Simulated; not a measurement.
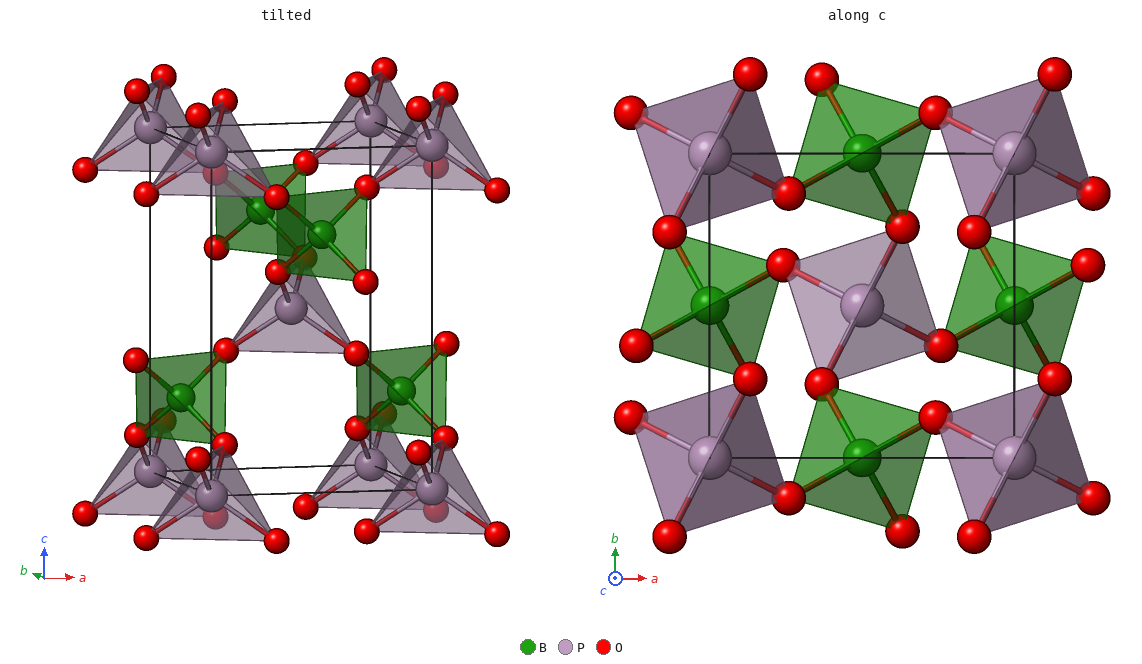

Drawn in the polyhedral manner and seen slightly off an axis and along the c axis. The edges of the conventional unit cell are marked. Some neighbours outside the box are added. Cell: a = 4.44 Å, b = 4.44 Å, c = 6.71 Å, α = 90.00°, β = 90.00°, γ = 90.00°.

Starting structure: a structure as deposited in the Crystallography Open Database. Earlier steps of the study may have refined or changed the cell and positions. The program was used for an electronic-structure calculation on it.

### Caption:

It has the composition BPO4. The atoms follow space group I-4 (No. 82); the Bravais lattice is body-centred tetragonal. In the cell are 2 B, 2 P, 8 O, which makes 2 formula units. The polyhedra are BO4 tetrahedra and PO4 tetrahedra; they share corners. Each B has four O in a tetrahedral arrangement at about 1.5 Å. P bonds to four O in a tetrahedral arrangement at about 1.5 Å. The O atoms are each bonded to one B and one P in a bent arrangement (about 1.5 Å to B, 1.5 Å to P). The bonds build a three-dimensional framework.

Run with DFT PBE, scalar-relativistic, plane waves, PAW and these settings: an energy cutoff of 420 eV, k-points about 0.25 Å⁻¹ apart, Gaussian smearing of 0.02 eV, no spin polarisation.

### Is the electronic structure metallic or gapped?

An insulator at this level, with a gap of 7.26 eV, indirect.

### Give the Bader charge of each element.

B +2.40 e; P +3.80 e; O -1.55 e.

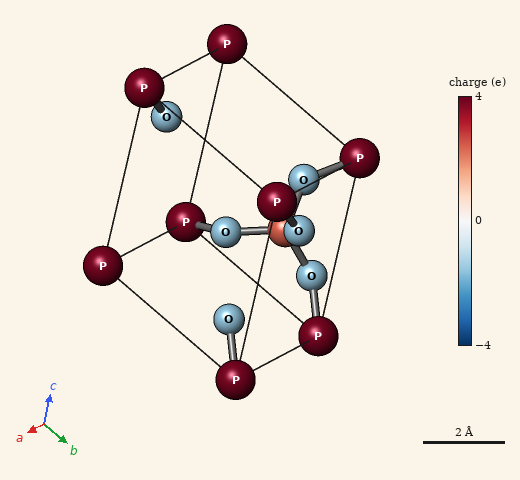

The atoms coloured by those charges. The run's cell of 6 atoms is drawn in a reduced setting, so axes and origin can differ from the first picture.

### Can this geometry be taken as optimised?

Yes. All forces vanish to within 0.01 eV/Å. The pressure is 0.0 GPa, close to zero.

The PBE single point behind this (6 atoms in its input) took 2.1 min of wall time on one thread of Arm Neoverse V1. Command: `dft run input.yaml --threads 1 --pin off --max-ram 2560MiB --backend cpu --events-out ev --progress --plain --runs-dir out`. The host was shared, so the time is rough. The program was a development build.
